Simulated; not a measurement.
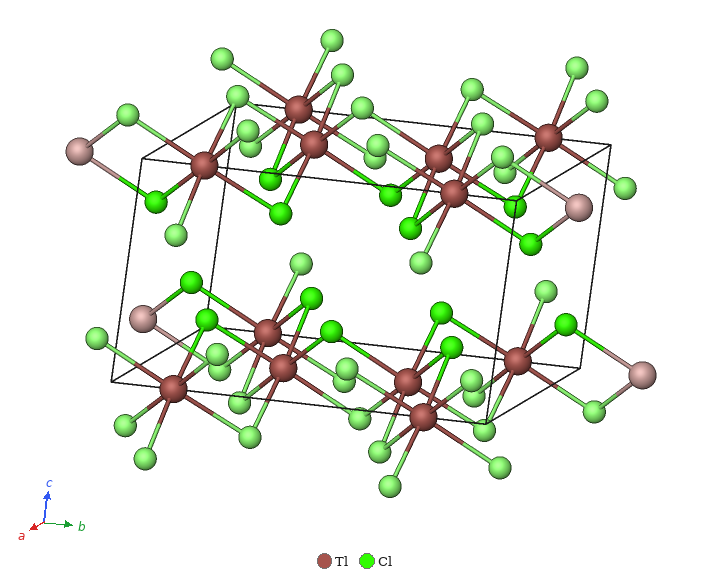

Ball-and-stick drawing of the structure, looking slightly off an axis. One conventional unit cell is framed, with atoms on its boundary repeated. The first bonded neighbours in the surrounding cells are also shown, in fainter colours.

TlCl₃, space group C2/m (No. 12), a = 6.577 Å, b = 11.379 Å, c = 6.293 Å, α = 90.00°, β = 109.98°, γ = 90.00°. Its origin is a structure listed in the Materials Project. Earlier steps of the study, as a rule a relaxation of our own, may have changed the cell and positions, so they can lie some per cent off the listed ones. It was the input of a calculation with the program.

This one geometry was computed with an electronic-structure code (DFT, plane waves, PAW) at five levels of theory: PBE with spin-orbit coupling, r2SCAN, PBE, HSE06 and PBE0.

Which level gives the highest pressure at this volume, and what does that say about its equilibrium volume?

Answer. Highest: PBE with spin-orbit coupling (2.3 GPa) and PBE (2.6 GPa), which points to the largest equilibrium volume. Lowest, with the smallest volume: r2SCAN (0.8 GPa), HSE06 (0.4 GPa) and PBE0 (0.3 GPa). Levels within 0.5 GPa of each other can't be told apart.

How does the band gap change with the level of theory?

Answer. PBE: a gap of 2.18 eV, indirect; PBE with spin-orbit coupling: a gap of 2.18 eV, indirect; r2SCAN: a gap of 2.56 eV, indirect; HSE06: a gap of 3.30 eV, indirect; PBE0: a gap of 4.02 eV, indirect.

Collect the results in a table.

Answer.
| level | cutoff (eV) | k-mesh of the run's cell | gap (eV) | pressure (GPa) |
| --- | --- | --- | --- | --- |
| PBE with spin-orbit coupling | 420 | 6×6×4 | 2.18 | 2.3 |
| r2SCAN | 500 | 6×6×4 | 2.56 | 0.8 |
| PBE | 420 | 6×6×4 | 2.18 | 2.6 |
| HSE06 | 420 | 4×4×4 | 3.30 | 0.4 |
| PBE0 | 420 | 4×4×4 | 4.02 | 0.3 |

Gaps are taken on the k-mesh, the band path or extra points of each run.

Run times: 5 timed runs behind this (inputs of 8 atoms) needed 7.5 s to 2.8 min of wall time each (median 64 s), on 4 threads of Arm Neoverse V2. Among them: PBE band structure, 7.5 s; r2SCAN single point, 14 s; HSE06 single point, 2.8 min; PBE0 single point, 2.8 min. Launch command: `dft run input.yaml --threads 4 --pin off --max-ram 5529MiB --backend cpu --events-out ev --progress --plain --runs-dir out`. The times give a sense of scale, and aren't a controlled comparison. The hosts were shared, and the program was a development build.
